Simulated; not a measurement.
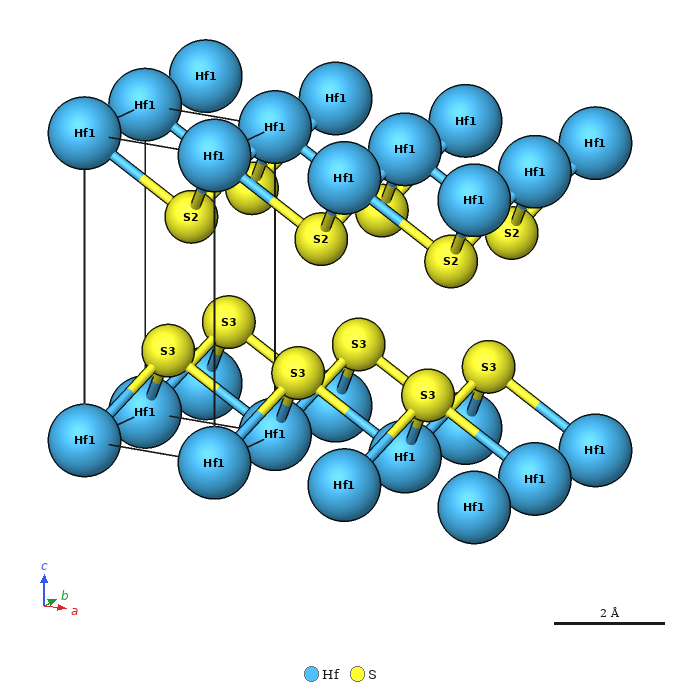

The structure as given in the input (ball-and-stick view of the cell of the calculation, repeated 3 × 2 × 1, seen slightly off an axis; atoms are numbered from 1 in the order of the input). Near neighbours in the crystal (not all of them lie inside the picture): Hf has 6 S at 2.51 Å; S has 3 Hf at 2.51 Å.

**HfS2: geometry relaxation (part 1 of 2)**

HfS2 (3 atoms in the cell), computed with DFT LDA, scalar-relativistic, plane waves, PAW, no spin polarisation.

The structure derives from a Materials Project entry. It belongs to a series of runs on one base structure; here: relaxed at -1 GPa. Figures and captions count atoms from 1; the log counts them from 0 in places.

Input file
```yaml
crystal:
  lattice:
    - [3.5559471961, 0.0, 0.0]
    - [-1.777973598, 3.0795406063, 0.0]
    - [0.0, 0.0, 5.680529214]
  atoms:
    - { symbol: Hf, position: [0.0, 0.0, 0.0] }
    - { symbol: S, position: [0.6666666667, 0.3333333333, 0.7454257776] }
    - { symbol: S, position: [0.3333333333, 0.6666666667, 0.2545742224] }
basis:
  ecutwfc: 420
kpoints:
  mp_grid: { grid: [12, 12, 6] }
hamiltonian:
  xc: lda
scf:
  occupations: { method: fixed }
output:
  forces: true
  stress: true
  eigenvalues: true
  write_density: true
  write_potential: true
  elf: true
  volumetric_format: npy
relax:
  adjacent_minimum: "off"
  f_tol: 0.001
  max_steps: 60
  cell: { stress_tol: 0.02, p_target: -1.0 }
```

Machine: 1 thread of Intel Xeon @ 2.70GHz, 189 GiB of memory available, shared host.

Launch command:
```bash
dft run input.yaml --threads 1 --pin off --max-ram 3072MiB --backend cpu --events-out ev --progress --plain --runs-dir out
```

What the program printed
```
Engine: dft, x86_64-unknown-linux-gnu
Pseudopotentials: kind: paw
Pseudopotential: Hf, paw, valence charge 26, recommended cutoff 420 eV (normal), Hf.paw
Pseudopotential: S, paw, valence charge 6, recommended cutoff 420 eV (normal), S.paw
Functional definition: SPW92
  exchange = slater_x
  correlation = pw_c
Crystal: 3 atoms, lattice volume = 62.206 Å³
Basis set: ecut = 420 eV, 1213 PW (Γ)
Bands: 23, of which v1, the nominal top of the filled ones, is band 19 counted from 1 (18 counted from 0)
Symmetry: 12 space group operations
Space group: P-3m1 (ITA 164), of the structure as read, at distance tolerance 4.0e-5 Å
k-points: 100 of 864
Non-local potential: Hf, projectors of the file, l = 0: 3, l = 1: 2, l = 2: 2, l = 3: 3
Non-local potential: S, projectors of the file, l = 0: 2, l = 1: 2, l = 2: 2
PAW form: soft (Blöchl's): semilocal exchange-correlation on the pseudo side does not see the compensation charge
PAW frozen core: Hf, regenerated for the run's functional, and the local potential with it (the file was generated under x = pbe(κ = 0.804, μ = 0.2195149727645171), c = pbe(β = 0.06672455060314922))
PAW frozen core: S, regenerated for the run's functional, and the local potential with it (the file was generated under x = pbe(κ = 0.804, μ = 0.2195149727645171), c = pbe(β = 0.06672455060314922))
PAW one-centre angular grid: Hf, 590 points (default); XC on 64 Gauss nodes
PAW one-centre angular grid: S, 110 points (default); XC on 64 Gauss nodes
Initial density: superposition of atomic densities (neutral atoms: chi_scale 0, normalization atom), corrected by the library's trained network
Initial wavefunctions: pseudopotential atomic-orbital guess
Functional: x = slater, c = lda
SCF iter   1: F=—  HF=-17220.694115 eV  |F-HF|=—  |Δ(HF+E_count)|=         —  Δρ=7.13e-3  dr2=5.02e-2  ethr=1.77e-3  ⟨swp⟩=4.9  Hψ=8687  notcnv=0  defer=190
preconditioner: auto → Resta (q_TF=auto, 2.513 Å⁻¹)  ε∞=5.8  [insulator: Δε(μ)=0.473 eV  Ē_g=11.724 eV  n_scr=22 (ndim 8)  ℏωp=25.8 eV  f_vac=0.032  ε∞_Penn≈5.8]
SCF iter   2: F=—  HF=-17220.684538 eV  |F-HF|=—  |Δ(HF+E_count)|=   9.58e-3  Δρ=3.11e-3  dr2=3.85e-3  ethr=1.32e-4  ⟨swp⟩=2.1  Hψ=3359  notcnv=0  defer=195
SCF iter   3: F=—  HF=-17220.683629 eV  |F-HF|=—  |Δ(HF+E_count)|=   9.09e-4  Δρ=1.34e-3  dr2=8.06e-4  ethr=1.01e-5  ⟨swp⟩=2.0  Hψ=3949  notcnv=0  defer=196
SCF iter   4: F=—  HF=-17220.683398 eV  |F-HF|=—  |Δ(HF+E_count)|=   2.30e-4  Δρ=5.75e-4  dr2=1.96e-4  ethr=2.12e-6  ⟨swp⟩=2.0  Hψ=3957  notcnv=0  defer=196
SCF iter   5: F=—  HF=-17220.683376 eV  |F-HF|=—  |Δ(HF+E_count)|=   2.24e-5  Δρ=1.12e-4  dr2=1.45e-5  ethr=5.16e-7  ⟨swp⟩=2.1  Hψ=3814  notcnv=0  defer=1
SCF iter   6: F=—  HF=-17220.683375 eV  |F-HF|=—  |Δ(HF+E_count)|=   7.22e-7  Δρ=2.68e-5  dr2=6.79e-7  ethr=3.83e-8  ⟨swp⟩=2.0  Hψ=2895  notcnv=0
SCF iter   7: F=-17220.683376 eV  HF=-17220.683376 eV  |F-HF|=1.29e-8  |Δ(HF+E_count)|=   2.18e-7  Δρ=6.47e-6  dr2=3.63e-8  ethr=2.63e-10  ⟨swp⟩=10.0  Hψ=17113  notcnv=0
SCF 1 converged in 7 iterations: F = -17220.683376 eV  dr2 = 3.63e-8
  greatest PAW one-centre occupation: 0.998 electrons in one spin orbital (limit 2), on the Hf atom at site 0 (counted from 0), in its partial waves of l = 3
relax step   1: F+E_penalty+E_count = -17220.68337555 eV  Δ(F+E_penalty+E_count) = +0.000e0 eV  max|allowed force component| = 7.506e-4 eV/Å  Δτ_max = 0.0000 Å  P = +0.004 GPa  Ω = 62.206 Å³  (7 SCF iters, dr2 threshold 1.00e-7 eV, accepted)
Crystal: 3 atoms, lattice volume = 65.135 Å³
Basis set: ecut = 420 eV, 1267 PW (Γ)
Initial density: handed on by an earlier stage of this run
Initial wavefunctions: those handed on with the density
iter 1 solved again at ethr=1.43e-4 eV; its pass at ethr=3.10e-3 eV (dr2=5.43e-2 eV) is discarded
SCF iter   1: F=—  HF=-17220.681399 eV  |F-HF|=—  |Δ(HF+E_count)|=         —  Δρ=4.54e-3  dr2=5.44e-2  ethr=1.43e-4  ⟨swp⟩=1.1  Hψ=11096  notcnv=0  defer=175
preconditioner: auto → Resta (q_TF=auto, 2.494 Å⁻¹)  ε∞=5.7  [insulator: Δε(μ)=0.891 eV  Ē_g=11.662 eV  n_scr=22 (ndim 8)  ℏωp=25.2 eV  f_vac=0.064  ε∞_Penn≈5.7]
SCF iter   2: F=—  HF=-17220.670444 eV  |F-HF|=—  |Δ(HF+E_count)|=   1.10e-2  Δρ=2.13e-3  dr2=8.50e-3  ethr=1.43e-4  ⟨swp⟩=2.0  Hψ=3003  notcnv=0  defer=178
SCF iter   3: F=—  HF=-17220.668127 eV  |F-HF|=—  |Δ(HF+E_count)|=   2.32e-3  Δρ=7.50e-4  dr2=1.07e-3  ethr=2.24e-5  ⟨swp⟩=2.0  Hψ=3770  notcnv=0  defer=188
SCF iter   4: F=—  HF=-17220.667825 eV  |F-HF|=—  |Δ(HF+E_count)|=   3.02e-4  Δρ=4.40e-4  dr2=1.81e-4  ethr=2.82e-6  ⟨swp⟩=2.0  Hψ=4054  notcnv=0  defer=196
SCF iter   5: F=—  HF=-17220.667747 eV  |F-HF|=—  |Δ(HF+E_count)|=   7.75e-5  Δρ=1.91e-4  dr2=2.56e-5  ethr=4.77e-7  ⟨swp⟩=2.0  Hψ=3795  notcnv=0  defer=87
SCF iter   6: F=—  HF=-17220.667751 eV  |F-HF|=—  |Δ(HF+E_count)|=   4.05e-6  Δρ=4.44e-5  dr2=1.07e-6  ethr=6.74e-8  ⟨swp⟩=2.5  Hψ=3729  notcnv=0  defer=92
SCF iter   7: F=-17220.667752 eV  HF=-17220.667752 eV  |F-HF|=7.89e-8  |Δ(HF+E_count)|=   4.15e-7  Δρ=8.76e-6  dr2=6.76e-8  ethr=7.89e-10  ⟨swp⟩=13.4  Hψ=23635  notcnv=0
SCF 2 converged in 7 iterations: F = -17220.667752 eV  dr2 = 6.76e-8
relax step   2: F+E_penalty+E_count = -17220.66775160 eV  Δ(F+E_penalty+E_count) = +1.562e-2 eV  max|allowed force component| = 1.198e-1 eV/Å  Δτ_max = 0.0583 Å  P = -1.040 GPa  Ω = 65.135 Å³  energy of the carried Pulay correction = -4.365e-4 eV  (7 SCF iters, dr2 threshold 3.00e-7 eV, accepted)
Crystal: 3 atoms, lattice volume = 64.567 Å³
Basis set: ecut = 420 eV, 1237 PW (Γ)
iter 1 solved again at ethr=1.08e-5 eV; its pass at ethr=3.10e-3 eV (dr2=4.10e-3 eV) is discarded
SCF iter   1: F=—  HF=-17220.675990 eV  |F-HF|=—  |Δ(HF+E_count)|=         —  Δρ=1.27e-3  dr2=3.85e-3  ethr=1.08e-5  ⟨swp⟩=2.0  Hψ=10801  notcnv=0  defer=196
preconditioner: auto → Resta (q_TF=auto, 2.498 Å⁻¹)  ε∞=5.7  [insulator: Δε(μ)=0.748 eV  Ē_g=11.684 eV  n_scr=22 (ndim 8)  ℏωp=25.3 eV  f_vac=0.046  ε∞_Penn≈5.7]
SCF iter   2: F=—  HF=-17220.675257 eV  |F-HF|=—  |Δ(HF+E_count)|=   7.33e-4  Δρ=5.80e-4  dr2=4.87e-4  ethr=1.01e-5  ⟨swp⟩=2.0  Hψ=3021  notcnv=0  defer=186
SCF iter   3: F=—  HF=-17220.675140 eV  |F-HF|=—  |Δ(HF+E_count)|=   1.17e-4  Δρ=2.38e-4  dr2=7.99e-5  ethr=1.28e-6  ⟨swp⟩=2.0  Hψ=3736  notcnv=0  defer=121
SCF iter   4: F=—  HF=-17220.675112 eV  |F-HF|=—  |Δ(HF+E_count)|=   2.81e-5  Δρ=1.30e-4  dr2=1.61e-5  ethr=2.10e-7  ⟨swp⟩=2.0  Hψ=3765  notcnv=0  defer=17
SCF iter   5: F=—  HF=-17220.675106 eV  |F-HF|=—  |Δ(HF+E_count)|=   5.37e-6  Δρ=4.81e-5  dr2=1.61e-6  ethr=4.23e-8  ⟨swp⟩=2.0  Hψ=3795  notcnv=0  defer=17
SCF iter   6: F=-17220.675106 eV  HF=-17220.675106 eV  |F-HF|=4.50e-8  |Δ(HF+E_count)|=   1.00e-7  Δρ=1.26e-5  dr2=7.70e-8  ethr=7.89e-10  ⟨swp⟩=12.1  Hψ=20896  notcnv=0
SCF 3 converged in 6 iterations: F = -17220.675106 eV  dr2 = 7.70e-8
  Residual-converged pass: ⟨swp⟩=1.0  Hψ=2701  notcnv=0  max |occ|·‖R‖ = 7.1e-9 eV (tolerance 1.0e-8 eV)  dr2=7.70e-8  dr2_onsite=3.71e-8  max |Δocc| = 0.0e0
relax step   3: F+E_penalty+E_count = -17220.67510623 eV  Δ(F+E_penalty+E_count) = -7.355e-3 eV  max|allowed force component| = 1.591e-2 eV/Å  Δτ_max = 0.0167 Å  P = -1.137 GPa  Ω = 64.567 Å³  energy of the carried Pulay correction = -3.560e-4 eV  (6 SCF iters, dr2 threshold 3.00e-7 eV, accepted)
Crystal: 3 atoms, lattice volume = 64.587 Å³
iter 1 solved again at ethr=1.21e-7 eV; its pass at ethr=3.10e-3 eV (dr2=4.60e-5 eV) is discarded
SCF iter   1: F=—  HF=-17220.675086 eV  |F-HF|=—  |Δ(HF+E_count)|=         —  Δρ=2.09e-4  dr2=3.99e-5  ethr=1.21e-7  ⟨swp⟩=2.8  Hψ=11067  notcnv=0  defer=196
preconditioner: auto → Resta (q_TF=auto, 2.497 Å⁻¹)  ε∞=5.7  [insulator: Δε(μ)=0.772 eV  Ē_g=11.684 eV  n_scr=22 (ndim 8)  ℏωp=25.3 eV  f_vac=0.051  ε∞_Penn≈5.7]
SCF iter   2: F=—  HF=-17220.675079 eV  |F-HF|=—  |Δ(HF+E_count)|=   7.18e-6  Δρ=8.96e-5  dr2=3.31e-6  ethr=1.05e-7  ⟨swp⟩=2.1  Hψ=2935  notcnv=0  defer=196
SCF iter   3: F=—  HF=-17220.675079 eV  |F-HF|=—  |Δ(HF+E_count)|=   4.95e-7  Δρ=4.02e-5  dr2=7.88e-7  ethr=8.70e-9  ⟨swp⟩=2.2  Hψ=4044  notcnv=0  defer=196
SCF iter   4: F=—  HF=-17220.675078 eV  |F-HF|=—  |Δ(HF+E_count)|=   4.04e-7  Δρ=1.82e-5  dr2=1.59e-7  ethr=2.07e-9  ⟨swp⟩=2.0  Hψ=4030  notcnv=0  defer=196
SCF iter   5: F=-17220.675078 eV  HF=-17220.675078 eV  |F-HF|=7.01e-9  |Δ(HF+E_count)|=   3.30e-9  Δρ=3.67e-6  dr2=1.17e-8  ethr=2.39e-10  ⟨swp⟩=11.5  Hψ=18578  notcnv=0
SCF 4 converged in 5 iterations: F = -17220.675078 eV  dr2 = 1.17e-8
relax step   4: F+E_penalty+E_count = -17220.67507827 eV  Δ(F+E_penalty+E_count) = +2.796e-5 eV  max|allowed force component| = 2.910e-3 eV/Å  Δτ_max = 0.0029 Å  P = -0.959 GPa  Ω = 64.587 Å³  energy of the carried Pulay correction = -3.597e-4 eV  (5 SCF iters, dr2 threshold 9.08e-8 eV, accepted)
Crystal: 3 atoms, lattice volume = 64.651 Å³
Basis set: ecut = 420 eV, 1273 PW (Γ)
iter 1 solved again at ethr=5.32e-8 eV; its pass at ethr=3.10e-3 eV (dr2=2.02e-5 eV) is discarded
SCF iter   1: F=—  HF=-17220.674688 eV  |F-HF|=—  |Δ(HF+E_count)|=         —  Δρ=9.04e-5  dr2=1.91e-5  ethr=5.32e-8  ⟨swp⟩=2.0  Hψ=10461  notcnv=0  defer=56
preconditioner: auto → Resta (q_TF=auto, 2.497 Å⁻¹)  ε∞=5.7  [insulator: Δε(μ)=0.779 eV  Ē_g=11.683 eV  n_scr=22 (ndim 8)  ℏωp=25.3 eV  f_vac=0.052  ε∞_Penn≈5.7]
SCF iter   2: F=—  HF=-17220.674686 eV  |F-HF|=—  |Δ(HF+E_count)|=   1.51e-6  Δρ=4.43e-5  dr2=3.13e-6  ethr=5.02e-8  ⟨swp⟩=2.0  Hψ=2811  notcnv=0
SCF iter   3: F=—  HF=-17220.674681 eV  |F-HF|=—  |Δ(HF+E_count)|=   4.68e-6  Δρ=1.60e-5  dr2=4.56e-7  ethr=8.24e-9  ⟨swp⟩=2.0  Hψ=3760  notcnv=0
SCF iter   4: F=—  HF=-17220.674681 eV  |F-HF|=—  |Δ(HF+E_count)|=   1.95e-7  Δρ=9.04e-6  dr2=8.53e-8  ethr=1.20e-9  ⟨swp⟩=2.0  Hψ=3838  notcnv=0
SCF iter   5: F=—  HF=-17220.674681 eV  |F-HF|=—  |Δ(HF+E_count)|=   1.49e-8  Δρ=3.58e-6  dr2=9.53e-9  ethr=2.25e-10  ⟨swp⟩=2.6  Hψ=3795  notcnv=0
SCF iter   6: F=-17220.674681 eV  HF=-17220.674681 eV  |F-HF|=2.07e-10  |Δ(HF+E_count)|=   1.32e-9  Δρ=7.83e-7  dr2=3.88e-10  ethr=1.55e-11  ⟨swp⟩=8.8  Hψ=15975  notcnv=0
SCF 5 converged in 6 iterations: F = -17220.674681 eV  dr2 = 3.88e-10
relax step   5: F+E_penalty+E_count = -17220.67468113 eV  Δ(F+E_penalty+E_count) = +3.971e-4 eV  max|allowed force component| = 6.465e-4 eV/Å  Δτ_max = 0.0010 Å  P = -0.988 GPa  Ω = 64.651 Å³  energy of the carried Pulay correction = -3.692e-4 eV  (6 SCF iters, dr2 threshold 5.90e-9 eV, accepted)
Initial wavefunctions: pseudopotential atomic-orbital guess (no wavefunctions were taken with the density)
iter 1 solved again at ethr=2.40e-7 eV; its pass at ethr=3.10e-3 eV (dr2=9.13e-5 eV) is discarded
SCF iter   1: F=—  HF=-17220.675094 eV  |F-HF|=—  |Δ(HF+E_count)|=         —  Δρ=4.22e-5  dr2=1.36e-7  ethr=2.40e-7  ⟨swp⟩=3.0  Hψ=14900  notcnv=0  defer=196
preconditioner: auto → Resta (q_TF=auto, 2.497 Å⁻¹)  ε∞=5.7  [insulator: Δε(μ)=0.778 eV  Ē_g=11.684 eV  n_scr=22 (ndim 8)  ℏωp=25.3 eV  f_vac=0.051  ε∞_Penn≈5.7]
SCF iter   2: F=—  HF=-17220.675094 eV  |F-HF|=—  |Δ(HF+E_count)|=   6.93e-7  Δρ=2.38e-5  dr2=1.18e-7  ethr=3.57e-10  ⟨swp⟩=3.0  Hψ=4764  notcnv=0  defer=47
SCF iter   3: F=—  HF=-17220.675094 eV  |F-HF|=—  |Δ(HF+E_count)|=   1.08e-8  Δρ=1.40e-5  dr2=2.02e-8  ethr=3.10e-10  ⟨swp⟩=2.0  Hψ=3875  notcnv=0  defer=48
SCF iter   4: F=—  HF=-17220.675094 eV  |F-HF|=—  |Δ(HF+E_count)|=   1.01e-8  Δρ=3.08e-6  dr2=1.03e-9  ethr=5.32e-11  ⟨swp⟩=2.3  Hψ=4256  notcnv=0  defer=47
SCF iter   5: F=—  HF=-17220.675094 eV  |F-HF|=—  |Δ(HF+E_count)|=  6.11e-10  Δρ=4.34e-7  dr2=2.56e-11  ethr=2.70e-12  ⟨swp⟩=2.1  Hψ=3850  notcnv=0  defer=47
SCF iter   6: F=-17220.675094 eV  HF=-17220.675094 eV  |F-HF|=0.00e0  |Δ(HF+E_count)|=  1.46e-11  Δρ=4.97e-8  dr2=1.39e-12  ethr=1.00e-12  ⟨swp⟩=7.8  Hψ=12277  notcnv=0
SCF 6 converged in 6 iterations: F = -17220.675094 eV  dr2 = 1.39e-12
relax step   6: F+E_penalty+E_count = -17220.67509369 eV  Δ(F+E_penalty+E_count) = -4.126e-4 eV  max|allowed force component| = 3.720e-4 eV/Å  Δτ_max = 0.0000 Å  P = -0.985 GPa  Ω = 64.651 Å³  stress off target by 2.12e-2 GPa  SCF on the basis re-selected at this cell (its energy is not comparable with the rows above)  (6 SCF iters)
basis re-selected at this cell: Δ(F+E_penalty+E_count) = -4.126e-4 eV, ΔP = +0.003 GPa vs the last step (what re-selecting the basis moved, of the pressure what is left beyond the Pulay correction that the steps carried, after the strain that the cell walked since its last selection, with what the two solves' SCF thresholds leave and, on support functions, any second-order correction that the steps lacked; it is no measure of the basis error at this ecutwfc). This SCF's stress stands 2.12e-2 GPa from its target on what of the cell is left free (relax.cell.stress_tol is 2.00e-2 GPa) and its largest allowed force component is 3.72e-4 eV/Å (relax.f_tol is 1.00e-3 eV/Å): not within both, so this SCF does not close the relaxation
Crystal: 3 atoms, lattice volume = 64.702 Å³
iter 1 solved again at ethr=3.18e-8 eV; its pass at ethr=3.10e-3 eV (dr2=1.21e-5 eV) is discarded
SCF iter   1: F=—  HF=-17220.674772 eV  |F-HF|=—  |Δ(HF+E_count)|=         —  Δρ=7.36e-5  dr2=1.13e-5  ethr=3.18e-8  ⟨swp⟩=2.0  Hψ=10481  notcnv=0  defer=7
preconditioner: auto → Resta (q_TF=auto, 2.497 Å⁻¹)  ε∞=5.7  [insulator: Δε(μ)=0.783 eV  Ē_g=11.684 eV  n_scr=22 (ndim 8)  ℏωp=25.3 eV  f_vac=0.052  ε∞_Penn≈5.7]
SCF iter   2: F=—  HF=-17220.674772 eV  |F-HF|=—  |Δ(HF+E_count)|=   2.16e-7  Δρ=3.69e-5  dr2=1.97e-6  ethr=2.97e-8  ⟨swp⟩=2.0  Hψ=2812  notcnv=0
SCF iter   3: F=—  HF=-17220.674771 eV  |F-HF|=—  |Δ(HF+E_count)|=   1.15e-6  Δρ=1.19e-5  dr2=2.54e-7  ethr=5.17e-9  ⟨swp⟩=2.0  Hψ=3719  notcnv=0
SCF iter   4: F=—  HF=-17220.674770 eV  |F-HF|=—  |Δ(HF+E_count)|=   8.83e-8  Δρ=6.73e-6  dr2=4.20e-8  ethr=6.69e-10  ⟨swp⟩=2.0  Hψ=4048  notcnv=0
SCF iter   5: F=—  HF=-17220.674770 eV  |F-HF|=—  |Δ(HF+E_count)|=   1.26e-8  Δρ=2.79e-6  dr2=5.77e-9  ethr=1.11e-10  ⟨swp⟩=2.0  Hψ=3767  notcnv=0
SCF iter   6: F=-17220.674770 eV  HF=-17220.674770 eV  |F-HF|=2.55e-11  |Δ(HF+E_count)|=  9.68e-10  Δρ=6.22e-7  dr2=2.60e-10  ethr=2.95e-12  ⟨swp⟩=8.3  Hψ=14564  notcnv=0
SCF 7 converged in 6 iterations: F = -17220.674770 eV  dr2 = 2.60e-10
relax step   7: F+E_penalty+E_count = -17220.67477044 eV  Δ(F+E_penalty+E_count) = +3.232e-4 eV  max|allowed force component| = 4.980e-5 eV/Å  Δτ_max = 0.0010 Å  P = -0.999 GPa  Ω = 64.702 Å³  energy of the carried Pulay correction = -7.380e-6 eV  (6 SCF iters, dr2 threshold 1.12e-9 eV, accepted)
iter 1 solved again at ethr=2.39e-7 eV; its pass at ethr=3.10e-3 eV (dr2=9.07e-5 eV) is discarded
SCF iter   1: F=—  HF=-17220.674777 eV  |F-HF|=—  |Δ(HF+E_count)|=         —  Δρ=1.68e-6  dr2=2.22e-9  ethr=2.39e-7  ⟨swp⟩=3.0  Hψ=14901  notcnv=0  defer=196
eigensolver tolerance schedule: the retry pair's looser diagonalisation over-reported the residual by 40770.76 of it (diagonalisation noise at an unbounded share of the residual, at the tolerance the schedule requests for it); recorded, not acted on — ethr = c·dr2/N_el stays at c = 1.0e-1
preconditioner: auto → Resta (q_TF=auto, 2.497 Å⁻¹)  ε∞=5.7  [insulator: Δε(μ)=0.782 eV  Ē_g=11.684 eV  n_scr=22 (ndim 8)  ℏωp=25.3 eV  f_vac=0.052  ε∞_Penn≈5.7]
SCF iter   2: F=—  HF=-17220.674777 eV  |F-HF|=—  |Δ(HF+E_count)|=   8.83e-8  Δρ=9.03e-7  dr2=5.59e-10  ethr=5.85e-12  ⟨swp⟩=3.4  Hψ=6075  notcnv=0  defer=48
SCF iter   3: F=—  HF=-17220.674777 eV  |F-HF|=—  |Δ(HF+E_count)|=  5.09e-11  Δρ=5.93e-7  dr2=1.34e-10  ethr=1.47e-12  ⟨swp⟩=2.0  Hψ=2518  notcnv=0  defer=48
SCF iter   4: F=—  HF=-17220.674777 eV  |F-HF|=—  |Δ(HF+E_count)|=  1.38e-10  Δρ=1.10e-7  dr2=1.36e-11  ethr=1.00e-12  ⟨swp⟩=2.0  Hψ=3448  notcnv=0  defer=48
SCF iter   5: F=—  HF=-17220.674777 eV  |F-HF|=—  |Δ(HF+E_count)|=  1.82e-11  Δρ=6.46e-8  dr2=7.93e-12  ethr=1.00e-12  ⟨swp⟩=7.9  Hψ=12203  notcnv=0
SCF iter   6: F=-17220.674777 eV  HF=-17220.674777 eV  |F-HF|=0.00e0  |Δ(HF+E_count)|=  3.64e-12  Δρ=4.31e-8  dr2=2.36e-12  ethr=1.00e-12  ⟨swp⟩=5.0  Hψ=8972  notcnv=0
SCF 8 converged in 6 iterations: F = -17220.674777 eV  dr2 = 2.36e-12
relax step   8: F+E_penalty+E_count = -17220.67477704 eV  Δ(F+E_penalty+E_count) = -6.597e-6 eV  max|allowed force component| = 5.554e-5 eV/Å  Δτ_max = 0.0000 Å  P = -0.999 GPa  Ω = 64.702 Å³  stress off target by 3.00e-3 GPa  SCF on the basis re-selected at this cell (its energy is not comparable with the rows above)  (6 SCF iters)
```

Time and hardware: the LDA cell relaxation behind this (3 atoms in its input) took 62 s (wall time) on one thread of Intel Xeon at 2.7 GHz. The machine was shared, and the program was a development build.
